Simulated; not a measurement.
Field-gradient calculation, with input and output: Ge

- system: Ge (2 atoms in the cell)
- method: DFT, PBEsol, PAW with the program's default frozen-core files, scalar-relativistic, no spin polarisation

The structure derives from an entry of the Crystallography Open Database. It belongs to a series of runs on one base structure; here: equal xx and yy strain of +1 %, PAW files. Figures and captions count atoms from 1; the log counts them from 0 in places.

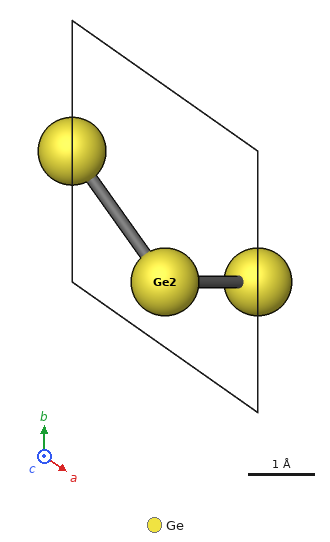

**Figure 1.** The structure (ball-and-stick view of the reduced cell, along the c axis; atoms are numbered from 1 in the order of the input). Near neighbours in the crystal (not all of them lie inside the picture): Ge has 4 Ge at 2.47 Å.

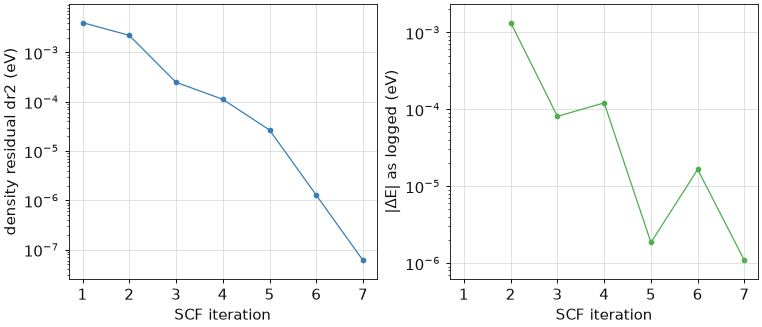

**Figure 2.** Convergence of the self-consistent field: density residual dr2 and size of the energy change against the SCF iteration. The residual falls at every step.

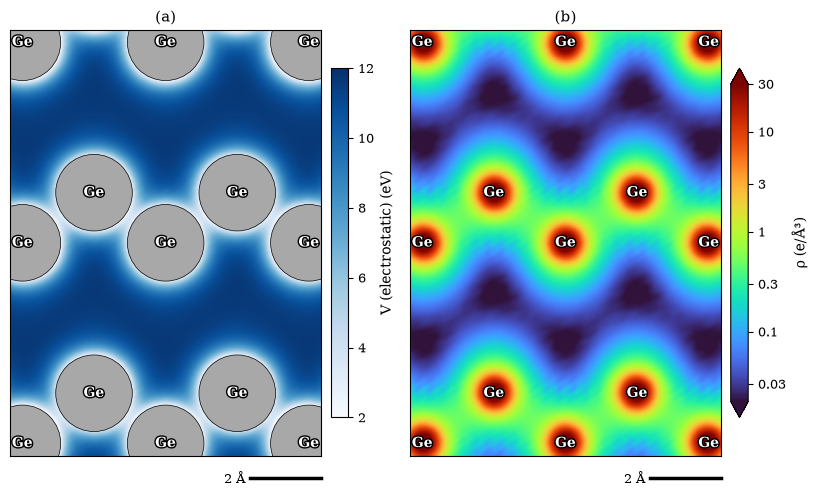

**Figure 3.** (a) electrostatic potential (local pseudopotential plus Hartree) felt by an electron; (b) valence charge density (pseudo) on the (100) plane of the conventional cell. Grey discs, where drawn, cover atomic cores. Ge–Ge (2.47 Å): ρ is about 0.49 e/Å³ halfway. Away from the nuclei the density in this plane falls to 0.02 e/Å³ at its lowest. Outside the cores the potential energy rises away from the atoms and is highest about 2.4 Å from the nearest atoms; outside the discs it spans about 10 eV, and its zero is arbitrary. In a PAW calculation such maps are meaningful between the atoms, not at the nuclei.

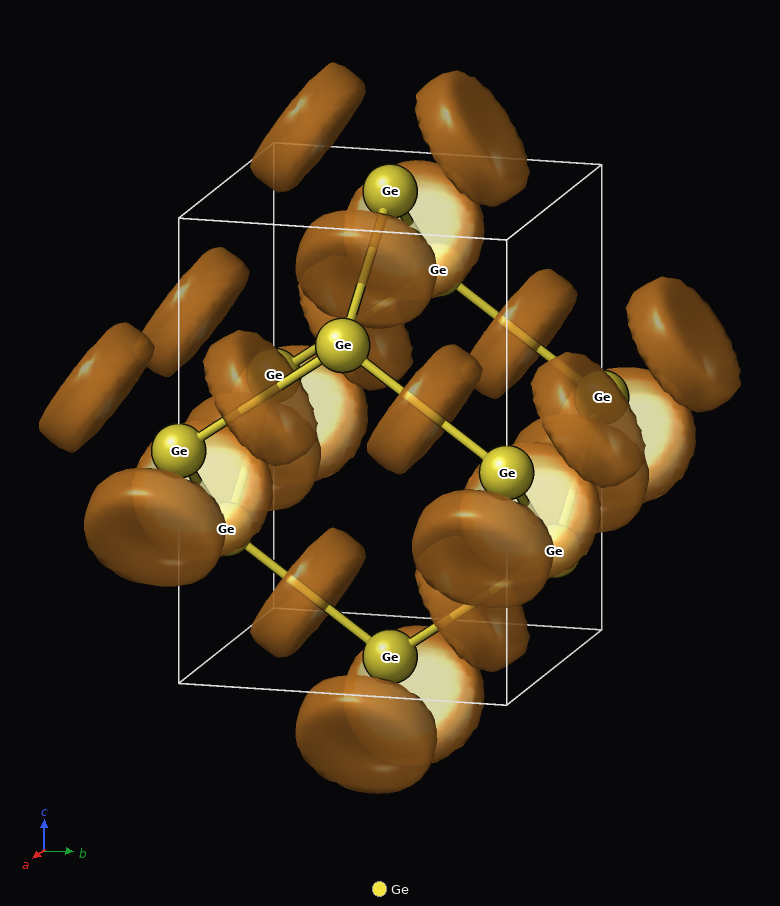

**Figure 4.** Isosurface of the ELF at 0.55 (orange), seen slightly off an axis. Core shells and regions of very low density are left out. Sticks mark near contacts. The outline is the cell set on symmetry axes. The ELF exceeds this value in eight regions between bonded Ge–Ge atoms (shared pairs), counted in one cell of 4 atoms.  Values along some short contacts: Ge–Ge (2.47 Å): the ELF peaks at about 0.75 between the atoms (a covalent bond).

The input and output of the run follow.

**Input file**
```yaml
crystal:
  lattice:
    - [0.0, 2.8570577, 2.82877]
    - [2.8570577, 0.0, 2.82877]
    - [2.8570577, 2.8570577, 0.0]
  atoms:
    - { symbol: Ge, position: [0.5, 0.5, 0.5] }
    - { symbol: Ge, position: [0.75, 0.75, 0.75] }
kpoints:
  mp_grid: { grid: [11, 11, 11] }
scf:
  occupations: { method: fermi_dirac, width: 0.05 }
hamiltonian:
  xc: pbesol
  pseudopotentials: { kind: paw }
output:
  forces: true
  stress: true
  eigenvalues: true
  efg: { contact_densities: true }
  write_density: true
  write_potential: true
  elf: true
  volumetric_format: npy
```

Run as:
```bash
dft run input.yaml --threads 1 --pin off --max-ram 3072MiB --backend cpu --events-out ev --progress --plain --runs-dir out
```

**Log**
```
Engine: dft, x86_64-unknown-linux-gnu
Pseudopotentials: kind: paw
Pseudopotential: Ge, paw, valence charge 14, recommended cutoff 420 eV (normal), Ge.paw
Functional definition: PBEsol
  exchange = pbesol_x
  correlation = pbesol_c
Crystal: 2 atoms, lattice volume = 46.181 Å³
Basis set: ecut = 420 eV, 909 PW (Γ), exchange–correlation on 54×54×60 points (8 copies of the dense FFT grid, shifted against one another)
Bands: 18, of which v1, the nominal top of the filled ones, is band 14 counted from 1 (13 counted from 0)
Symmetry: 16 space group operations
Space group: I41/amd (ITA 141), of the structure as read, at distance tolerance 3.6e-5 Å
k-points: 126 of 1331
Non-local potential: Ge, projectors of the file, l = 0: 2, l = 1: 2, l = 2: 3, l = 3: 1
PAW form: soft (Blöchl's): semilocal exchange-correlation on the pseudo side does not see the compensation charge
PAW frozen core: Ge, regenerated for the run's functional, and the local potential with it (the file was generated under x = pbe(κ = 0.804, μ = 0.2195149727645171), c = pbe(β = 0.06672455060314922))
PAW one-centre angular grid: Ge, 590 points (default); XC on 64 Gauss nodes
Initial density: superposition of atomic densities (neutral atoms: chi_scale 0, normalization atom), corrected by the library's trained network
Initial wavefunctions: pseudopotential atomic-orbital guess
Functional: x = pbesol(κ = 0.804, μ = 0.12345679012345678), c = pbesol(β = 0.046)
SCF iter   1: F=—  HF=-8506.992141 eV  |F-HF|=—  |Δ(HF+E_count)|=         —  Δρ=2.64e-3  dr2=4.03e-3  ethr=1.77e-3  ⟨swp⟩=6.0  Hψ=10867  notcnv=0
preconditioner: auto → Kerker (q_TF=auto, 2.510 Å⁻¹)  [metal: Δε(μ)=0.075 eV  Ē_g=23.272 eV  σ=0.050 eV  W_gap=0.34  n_scr=14 (ndim 8)  ℏωp=28.9 eV  f_vac=0.079  D(μ)=0.08/eV (n_scr^D=0)]
SCF iter   2: F=—  HF=-8506.990799 eV  |F-HF|=—  |Δ(HF+E_count)|=   1.34e-3  Δρ=1.88e-3  dr2=2.22e-3  ethr=1.44e-5  ⟨swp⟩=1.1  Hψ=3303  notcnv=0
SCF iter   3: F=—  HF=-8506.990880 eV  |F-HF|=—  |Δ(HF+E_count)|=   8.09e-5  Δρ=9.53e-4  dr2=2.48e-4  ethr=7.94e-6  ⟨swp⟩=2.0  Hψ=4032  notcnv=0
SCF iter   4: F=—  HF=-8506.990759 eV  |F-HF|=—  |Δ(HF+E_count)|=   1.21e-4  Δρ=3.29e-4  dr2=1.12e-4  ethr=8.85e-7  ⟨swp⟩=2.0  Hψ=4030  notcnv=0
SCF iter   5: F=—  HF=-8506.990757 eV  |F-HF|=—  |Δ(HF+E_count)|=   1.85e-6  Δρ=1.62e-4  dr2=2.67e-5  ethr=4.00e-7  ⟨swp⟩=2.0  Hψ=4032  notcnv=0
SCF iter   6: F=—  HF=-8506.990774 eV  |F-HF|=—  |Δ(HF+E_count)|=   1.65e-5  Δρ=3.90e-5  dr2=1.27e-6  ethr=9.52e-8  ⟨swp⟩=2.0  Hψ=2775  notcnv=0
SCF iter   7: F=-8506.990775 eV  HF=-8506.990775 eV  |F-HF|=1.02e-7  |Δ(HF+E_count)|=   1.08e-6  Δρ=1.63e-5  dr2=6.03e-8  ethr=3.57e-10  ⟨swp⟩=6.3  Hψ=13510  notcnv=0
SCF 1 converged in 7 iterations: F = -8506.990775 eV  dr2 = 6.03e-8
  greatest PAW one-centre occupation: 0.998 electrons in one spin orbital (limit 2), on the Ge atom at site 1 (counted from 0), in its partial waves of l = 2
SCF converged after 7 iterations
Free energy (F): -8506.990775 eV
Harris-Foulkes:  -8506.990775 eV  (|F-HF|=1.02e-7)
Internal energy: -8506.990050 eV  (E = F + TS)
E sigma→0 (E₀):  -8506.990412 eV
Entropy (-TS):   -0.000725 eV (-0.363 meV/atom)
Fermi energy:    8.173289 eV
--- Per-component energies (eV) ---
  E_band       = -308.759737
  E_kinetic    = 222.701035
  E_local      = -4972.437367  (includes V_loc(G=0)·N_el)
  E_nonlocal   = 840.082828
  E_hartree    = 2178.212328
  E_xc         = -149.747010
  E_vxc        = -129.211698  (∫ρ·V_xc dr)
  E_paw        = -3958.097330  (= ΣΔE_a)
  E_vpaw       = -626.341002  (= ΣTr[D̂ρ^β])
  E_aug_tail   = 0.000553  (compensation charges beyond the density's cutoff)
  E_ewald      = -2669.540959
  E_core_change = 1.835872  (= ΣΔE_core)
  E_smearing   = -0.000725  (= −TS)
  E_closure    = 0.000000  (closes the sum)
  Σ components = -8506.990775   (vs F -8506.990775, Δ=0.00e0)
--- Forces (eV/Å), atoms counted from 1 ---
  atom   1  Ge     0.00000000     0.00000000     0.00000000
  atom   2  Ge     0.00000000     0.00000000     0.00000000
  max |Σ_I F_I| component: 1.04e-17 eV/Å
--- Stress (GPa, compression-positive) ---
       -0.890861       0.000000       0.000000
        0.000000      -0.890861       0.000000
        0.000000       0.000000      -0.213223
  P = ⅓ Tr σ = -0.6650 GPa (-6.650 kbar)
--- PAW observables at the nuclei: V_zz in 10²¹ V/m², potentials from the cell's mean, atoms counted from 1 ---
  atom   1  Ge V_zz =    +0.049311   η = 0.0000   by run symmetry: allowed
            electrostatic potential = -4321.090773 V   contact ρ = 209850.102260 e/Å³
  atom   2  Ge V_zz =    +0.049311   η = 0.0000   by run symmetry: allowed
            electrostatic potential = -4321.090773 V   contact ρ = 209850.102260 e/Å³
--- Band table (eV; the first three rows and the last of 126) ---
  k-point 0: bands = ["-16.6027", "-16.6003", "-16.6003", "-16.5668", "-16.5660", "-16.3666", "-16.3666", "-16.3626", "-16.3552", "-16.3525", "-4.4635", "7.9859", "8.1570", "8.1570", "8.2320", "10.6685", "10.7161", "10.7161"]
  k-point 1: bands = ["-16.6066", "-16.6050", "-16.5997", "-16.5603", "-16.5597", "-16.3734", "-16.3733", "-16.3663", "-16.3472", "-16.3467", "-4.3642", "6.4318", "7.9647", "8.0176", "9.0457", "10.9364", "10.9695", "11.1429"]
  k-point 2: bands = ["-16.6145", "-16.6128", "-16.5963", "-16.5480", "-16.5476", "-16.3843", "-16.3836", "-16.3707", "-16.3390", "-16.3381", "-4.0709", "4.7002", "7.5727", "7.6342", "8.9682", "11.4535", "11.4678", "12.4572"]
  k-point 125: bands = ["-16.6365", "-16.6320", "-16.5488", "-16.5387", "-16.4585", "-16.4561", "-16.4147", "-16.4054", "-16.3157", "-16.3117", "-0.6673", "-0.5373", "4.7818", "5.1767", "8.8721", "9.4182", "16.9404", "17.0915"]
```

**File rho_z.tsv**
```
# z_ang	rho[e/angstrom^3]
# format = dft-planar-average/11
# lattice	0.000000000	2.857057700	2.828770000
# lattice	2.857057700	0.000000000	2.828770000
# lattice	2.857057700	2.857057700	0.000000000
# sites	2
# site	32	2.857057700	2.857057700	2.828770000
# site	32	4.285586550	4.285586550	4.243155000
0.000000	1.351719e-1
0.134683	1.176522e-1
0.269366	1.072784e-1
0.404049	1.015920e-1
0.538732	1.003808e-1
0.673415	1.039156e-1
0.808098	1.117665e-1
0.942781	1.253152e-1
1.077464	1.477332e-1
1.212147	1.847200e-1
1.346830	2.505705e-1
1.481513	3.749395e-1
1.616196	5.998523e-1
1.750879	9.349687e-1
1.885562	1.281000e0
2.020245	1.450648e0
2.154928	1.344563e0
2.289611	1.072409e0
2.424294	8.425597e-1
2.558977	7.904657e-1
2.693660	9.408880e-1
2.828343	1.216052e0
2.963026	1.429888e0
3.097709	1.398595e0
3.232392	1.117823e0
3.367075	7.566459e-1
3.501758	4.725173e-1
3.636441	3.028815e-1
3.771124	2.126085e-1
3.905807	1.638010e-1
```

**Results in brief**

- outcome: converged
- space group (tolerance 0.01 Å): I4₁/amd (141)
- electrons treated: 28
- free energy: −8506.9908 eV
- Fermi energy: 8.173 eV
- pressure: −0.66 GPa
- field gradient V_zz (10²¹ V/m²): Ge 0.0493, Ge 0.0493
- largest force (length of the vector): under 0.001 eV/Å
- hardware: 1 thread of Intel Xeon (Sapphire Rapids), 64 GiB of memory available, shared host
- wall time: 5.8 s
- peak memory: 0.45 GiB
